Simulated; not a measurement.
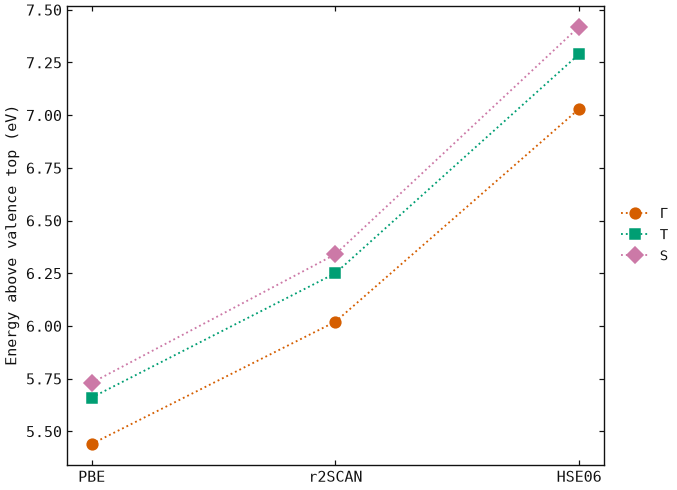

Lowest conduction level at each named k point, counted from the valence-band top at Γ, by several methods on one cell of CaCl$_{2}$, space group Pnnm (No. 58), 6 atoms in the cell, relaxed with r2SCAN; a = 6.25 Å, b = 6.49 Å, c = 4.15 Å, α = 90.00°, β = 90.00°, γ = 90.00°. All runs are without spin-orbit coupling and carry no moments. The names follow the standardised cell of this lattice; in reduced coordinates of the cell that was run, T is (0, 0.5, 0.5) and S is (0.5, 0.5, 0).

### Does HSE06 shift these levels rigidly from PBE?

The shifts are +1.59 eV at Γ, +1.63 eV at T and +1.69 eV at S, and at points that aren't plotted +1.77 eV (Z), +1.65 eV (Y), +1.67 eV (X), +1.71 eV (U) and +1.76 eV (R): over the named points that both runs hold, a spread of 0.18 eV on a mean of 1.68 eV, so one shift describes them well.

### How do the methods rank at Γ?

From low to high: PBE 5.44, r2SCAN 6.02, HSE06 7.03 eV.

### Do the methods agree on which of these conduction levels is lowest?

Yes: all put it at Γ.

| method | program | Γ (eV) | T (eV) | S (eV) |
| --- | --- | --- | --- | --- |
| PBE | unnamed code | 5.44 | 5.66 | 5.73 |
| r2SCAN | unnamed code | 6.02 | 6.25 | 6.34 |
| HSE06 | unnamed code | 7.03 | 7.29 | 7.42 |

Settings. PBE: built-in PAW set, 4×4×6 k mesh, 420 eV cutoff, Fermi-Dirac smearing of 0.02 eV. r2SCAN: built-in PAW set, 4×4×6 k mesh, 500 eV cutoff, fixed occupations. HSE06: built-in PAW set, 2×2×4 k mesh, 420 eV cutoff, fixed occupations.

LDA, GGA and most meta-GGA functionals understate gaps. r2SCAN and HSE06: the PAW data sets were made with another functional. HSE06: the k mesh is coarse, so the values aren't converged, least of all with exact exchange. The names follow the standardised cell of this lattice; in reduced coordinates of the cell that was run, Z is (0, 0, 0.5), Y is (0, 0.5, 0), X is (0.5, 0, 0), U is (0.5, 0, 0.5) and R is (0.5, 0.5, 0.5).

Wall time of the runs with 6 atoms in the input: PBE single point, 3.7 s; r2SCAN single point, 7.3 s; HSE06 single point, 44 s. They ran on 4 threads of Arm Neoverse V1. Launch command: `dft run input.yaml --threads 4 --pin off --max-ram 4608MiB --backend cpu --events-out ev --progress --plain --runs-dir out`. This isn't a like-for-like benchmark. The hosts were shared, and the program was a development build.
